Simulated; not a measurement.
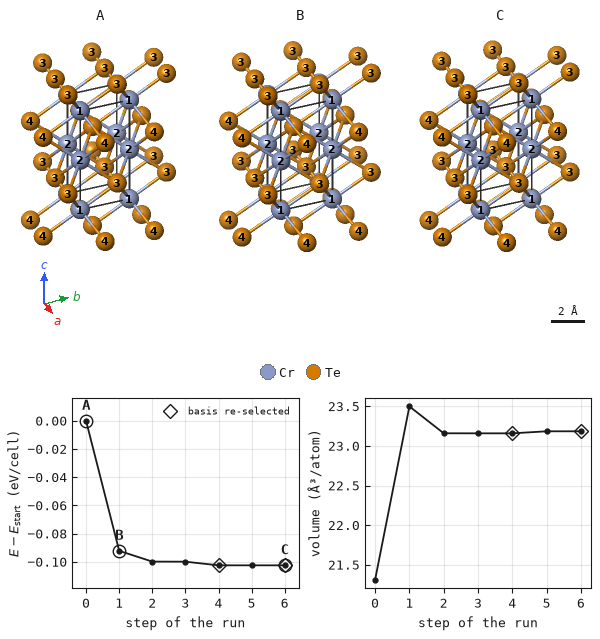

Frames of a relaxation of a crystal of CrTe (set up in P6_3/mmc), marked on the history of the run. Style: ball-and-stick. Shown: the cell of the calculation, slightly off an axis.

The calculation used an electronic-structure code, DFT PBE, scalar-relativistic, plane waves, PAW.

Input file:
```yaml
crystal:
  lattice:
    - [3.9810012417, 0.0, 0.0]
    - [-1.9905006208, 3.4476482078, 0.0]
    - [0.0, 0.0, 6.211]
  atoms:
    - { symbol: Cr, position: [0.0, 0.0, 0.0], spin: 3.75 }
    - { symbol: Cr, position: [0.0, 0.0, 0.5], spin: 3.75 }
    - { symbol: Te, position: [0.3333333333, 0.6666666667, 0.25] }
    - { symbol: Te, position: [0.6666666667, 0.3333333333, 0.75] }
basis:
  ecutwfc: 420
kpoints:
  mp_grid: { grid: [12, 12, 8] }
hamiltonian:
  xc: pbe
scf:
  occupations: { method: gaussian, width: 0.1 }
output:
  forces: true
  stress: true
  eigenvalues: true
  populations: true
magnetization:
  spin_polarized: true
relax:
  adjacent_minimum: "off"
  f_tol: 0.005
  max_steps: 80
  cell: { stress_tol: 0.05 }
```

Launched with:
```bash
dft run input.yaml --threads 2 --pin off --max-ram 5120MiB --backend cpu --events-out ev --progress --plain --runs-dir out
```

Question: Describe the path.

Answer: After 4 accepted moves (6 points after the start) the energy has fallen by 0.102 eV per cell of the calculation. All forces vanish by symmetry, so only the cell relaxes. The pressure goes from 4.13 to 0.01 GPa. At 2 points the geometry stayed and the basis and grid were re-selected for the new cell (energy shift of 2.6 meV per cell of the calculation at most each time). The atoms keep their places relative to the cell (all moves are under 0.005 Å). The volume changes by +8.8 %, with a = b 3.981 → 4.129 Å (+3.7 %), c 6.211 → 6.282 Å (+1.1 %). Some distances before and after: Cr1–Te3 2.774 → 2.855 Å. The space group stays P6_3/mmc (No. 194). The run may lie on a higher electronic state than the lowest, so the end point isn't shown to be the ground-state structure. Energy changes below include the shifts from bases selected anew. From step 0 to 1: volume +10.3 %, energy −92.1 meV per cell of the calculation. From step 1 to 6: volume −1.3 %, energy −10.3 meV per cell of the calculation.

```tsv
step	E − E(0), meV/atom	pressure, GPa	volume, Å³/atom	note
0	0.00	4.13	21.312	
1	-23.04	-0.76	23.499	
2	-24.95	-0.01	23.160	
3	-24.96	0.01	23.159	
4	-25.60	0.06	23.159	same geometry, new basis
5	-25.60	0.01	23.185	
6	-25.61	0.01	23.185	same geometry, new basis
```

Cost: the PBE cell relaxation behind this (4 atoms in its input) took 94 s on 2 threads of Intel Xeon Platinum 8581C (Emerald Rapids), with a peak memory of 0.83 GiB. The host was shared, and the program was a development build.
